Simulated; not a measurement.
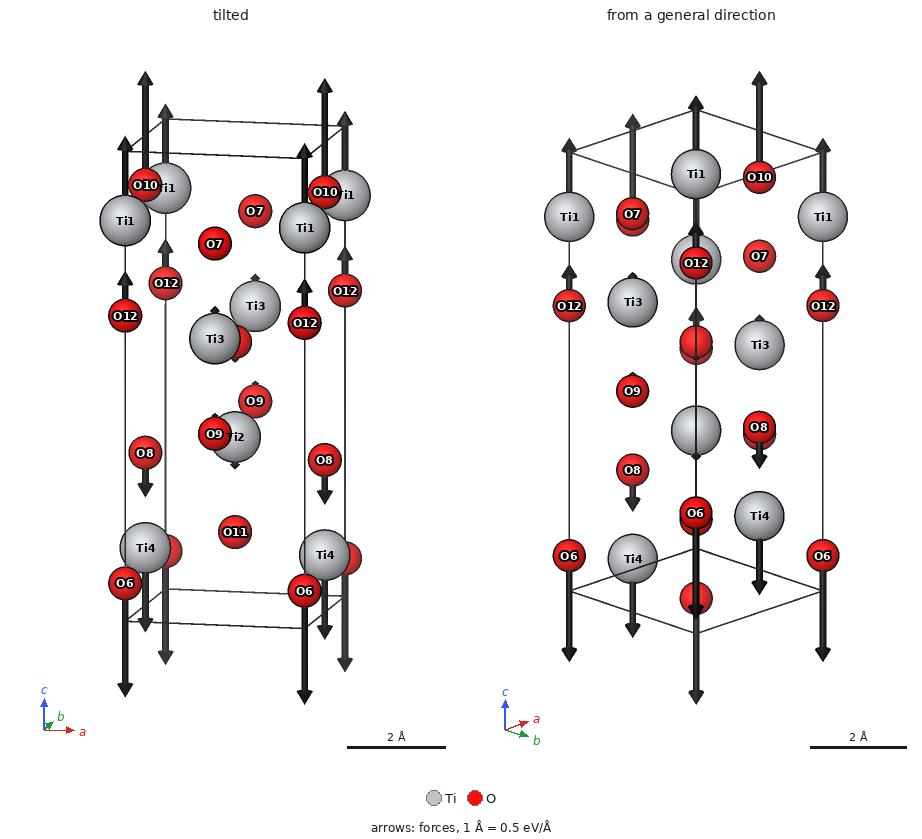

Crystal structure, spheres-only style, seen slightly off an axis and from a general direction. The box is the simulation cell; atoms on or close to its faces, edges and corners are drawn wherever they repeat. The arrows are the computed forces on the atoms.

System: TiO2. Electronic-structure method: unnamed code, DFT PBEsol, scalar-relativistic, plane waves, PAW. Parameters: E_cut = 420 eV, a 7×7×3 sampling of the Brillouin zone, Gaussian smearing of 0.05 eV, no spin polarisation.

**Judging by the arrows, is the geometry relaxed?**

No. The atoms still feel forces of up to about 1 eV/Å, far above a usual threshold of 0.01 to 0.03 eV/Å.

**Identify the atom with the maximum force.**

O6 and O10, about 1 eV/Å.

Starting structure: a structure as deposited in the Crystallography Open Database. The cell was then strained or its atoms displaced on purpose. It was the input of a calculation with the program.

A run of the PBEsol single point behind this (12 atoms in its input) took 9.7 s of wall time on 2 threads of Intel Xeon Platinum 8259CL (Skylake/Cascade Lake), with a peak memory of 0.6 GiB. The host was shared with other jobs. The program was a development build.
